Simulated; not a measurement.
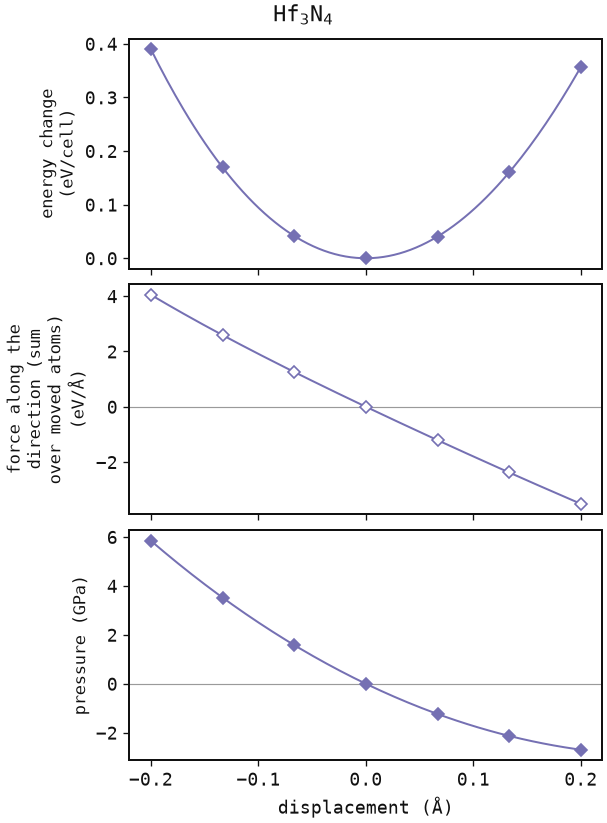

The plot gives the computed energy change, force along the direction (sum over moved atoms) and pressure against displacement for Hf₃N₄, space group R-3m (No. 166).

The given structure:
```yaml
crystal:
  lattice:
    - [1.69227, 0.97703, 8.31552]
    - [-1.69227, 0.97703, 8.31552]
    - [0.00000, -1.95407, 8.31552]
  atoms:
    - { symbol: Hf, position: [0.22228, 0.22228, 0.22228] }
    - { symbol: Hf, position: [0.77772, 0.77772, 0.77772] }
    - { symbol: Hf, position: [0.00000, 0.00000, 0.00000] }
    - { symbol: N, position: [0.62167, 0.62167, 0.62167] }
    - { symbol: N, position: [0.86762, 0.86762, 0.86762] }
    - { symbol: N, position: [0.13238, 0.13238, 0.13238] }
    - { symbol: N, position: [0.37833, 0.37833, 0.37833] }
```

How it was computed, with an electronic-structure code: one atom of a crystal moved along a line, all else fixed, by plane-wave density functional theory with PAW datasets, free energies less that of the undisturbed cell, pressure positive in compression; scalar-relativistic. Level: PBEsol, no spin polarisation.

- wave cutoff: 420 eV
- k mesh: 12×12×12
- occupations: Gaussian
- smearing width: 0.05 eV
- k shift: (0, 0, 0) (mesh steps)
- start: relaxed
- moved atom: 1
- direction: (0, 0, 1) (Cartesian unit vector)

**Is the given structure stable along this path?**

Yes: the energy rises on both sides of the starting structure, which is therefore a minimum along this path.

**Read off the course of the force along the direction (sum over moved atoms).**

It falls from 4.05 eV/Å at displacement −0.2000 Å to −3.51 eV/Å at 0.2000 Å, and changes sign near 0.000 Å.

The computed values:

```tsv
displacement (Å)	energy change (eV/cell)	force along the direction (sum over moved atoms) (eV/Å)	pressure (GPa)
-0.2000	0.3897	4.05	5.842
-0.1333	0.1693	2.59	3.520
-0.0667	0.0416	1.26	1.581
0.0000	0.0000	0.00	-0.001
0.0667	0.0405	-1.21	-1.237
0.1333	0.1601	-2.38	-2.132
0.2000	0.3567	-3.51	-2.697
```

Time and hardware: 7 of the runs behind this (PBEsol single point; inputs of 7 atoms) needed 36 to 96 s of wall time each (median 76 s), on 2 threads of Arm Neoverse V2 or Intel Xeon at 2.5 GHz (Skylake/Cascade Lake). Launch command: `dft run input.yaml --threads 2 --pin off --max-ram 5120MiB --backend cpu --events-out ev --progress --plain --runs-dir out`. The hosts were shared with other jobs. The program was a development build.
